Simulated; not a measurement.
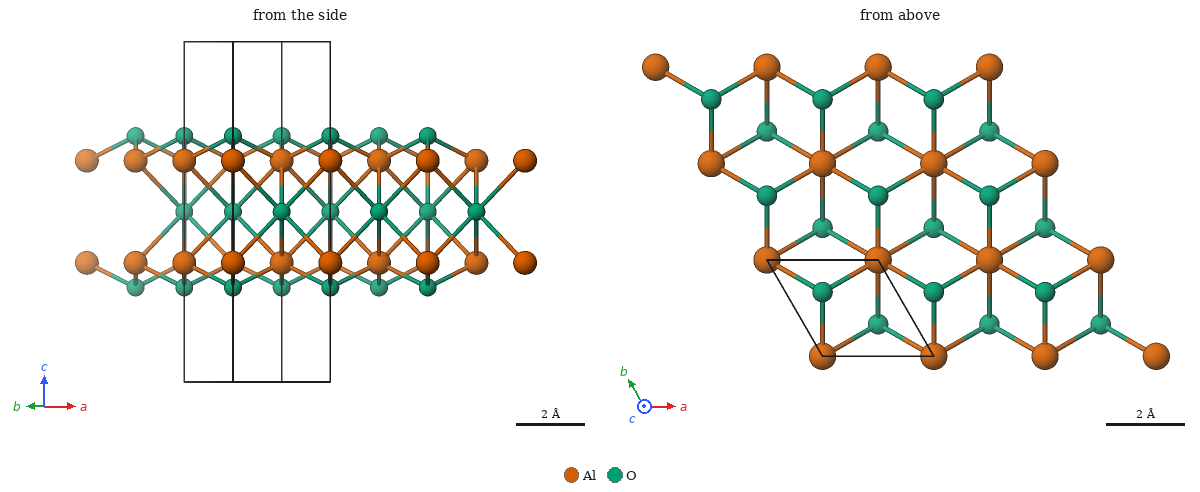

A ball-and-stick picture of a periodic slab, seen from the side and from above. The surface normal points up in side views; the box is the simulation cell. 3×3 cells are drawn in the plane, with atoms at the edges repeated.

The cell holds 2 Al, 3 O.

### What is exposed at the top and at the bottom?

The top face ends in O, the bottom face in O. The two faces are alike.

### What is the slab's thickness, atom centre to atom centre?

About 4.5 Å from the lowest to the highest atom, with about 6 Å of vacuum to the next image.

### Write the layer sequence, upper face first.

Five planes: O / Al / O / Al / O.

The cell started as a structure listed in the Materials Project. The cell was then strained or its atoms displaced on purpose. It went into a calculation with the program.

At this level of theory the run's own cell isn't at rest (stretched, at -10 GPa and force components up to 1.4 eV/Å), so its distances can differ from those at equilibrium, the more so the softer the solid.

Time and hardware: the r2SCAN single point behind this (5 atoms in its input) took 20 s on one thread of virtual AMD Turin (Zen 5), with a peak memory of 0.57 GiB. The host was shared, so the time is rough. The program was a development build.
